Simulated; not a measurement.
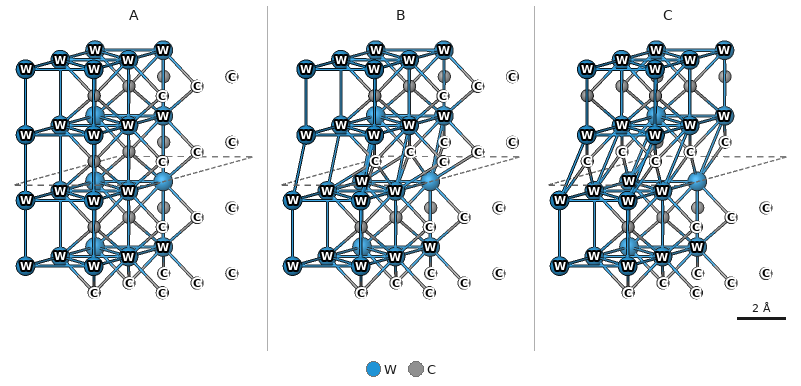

A scan of crystalline WC (P-6m2) along one coordinate. The picture is a ball-and-stick view of the layers on both sides of the dashed plane, seen from the side, nearly along that plane.

The calculation used an electronic-structure code, DFT PBEsol, scalar-relativistic, plane waves, PAW. (plane-wave cutoff 420 eV; k-point mesh 23 × 23 × 7; occupations gaussian; smearing width 0.15 eV; no spin polarisation). Energies (free energies at the smearing named) are counted from the relaxed crystal.

What is being scanned?

The crystal above a cut along the (0 0 1) plane of the conventional cell (between a plane of W below and one of C above, 1.41 Å apart) is slid rigidly by fractions of an in-plane lattice vector 2.90 Å long (a generalised stacking fault). In the frames the slip is 0.00 (A), 0.20 (B), 0.40 (C). One cut stands in each cell, which starts 8.5 Å high; nothing is relaxed, and the dashed outline marks the cut. Their energies are 0 mJ/m², 3071 mJ/m², 7807 mJ/m².

Cost: 5 of the runs behind this (PBEsol single point; inputs of 6 atoms) took 16 s to 1.8 min of wall time each (median 1.7 min), on 2 threads of Intel Xeon Platinum 8488C (Sapphire Rapids). The hosts were shared with other jobs. The program was a development build.
